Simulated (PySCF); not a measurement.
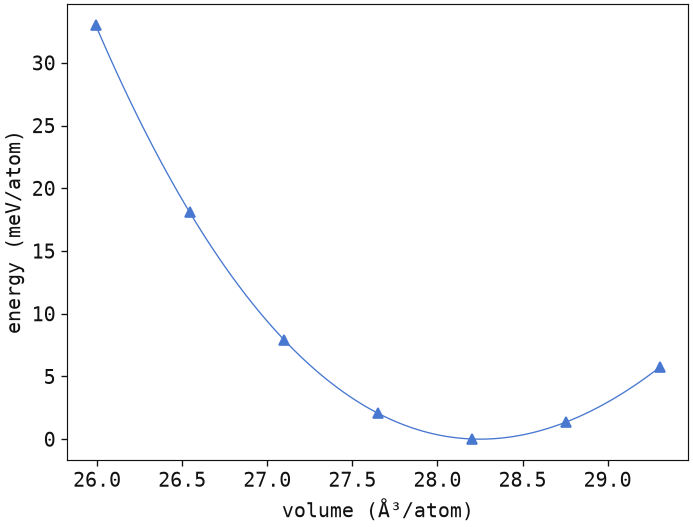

The figure shows the energy against volume.

How it was computed, with PySCF 2.14.0: periodic DFT in Gaussian orbitals, no spin polarisation; energies at scaled volumes of the given cell, shape and fractions fixed, counted from the fit's minimum, third-order Birch-Murnaghan fit. Level: r2SCAN with D3(BJ).

Q: For which of these solids was it computed?
A. CdS, Fm-3m (No. 225)
B. Ta, Im-3m (No. 229)
C. Sn, I4_1/amd (No. 141)

A: C, Sn: energy from 0.01 meV/atom to 33.02 meV/atom, V0 28.25 Å³/atom, B0 49.9 GPa. The others give: CdS, energy from 0.07 meV/atom to 42.12 meV/atom, V0 20.11 Å³/atom, B0 80.4 GPa; Ta, energy from 0.44 meV/atom to 48.56 meV/atom, V0 17.91 Å³/atom, B0 222 GPa.

For CdS, limits of the calculation: coarse k mesh.

For Sn, limits of the calculation: the atomic fractions, and in a volume scan the shape, are frozen while scaling, which makes layered, chain and framework solids too stiff.

For Ta, limits of the calculation: coarse k mesh.

Run times: 3 timed runs behind this took 12 to 40 min of wall time each, on 4 threads of various Arm Neoverse and Intel Xeon processors. The hosts were shared with other jobs, which can slow a run.
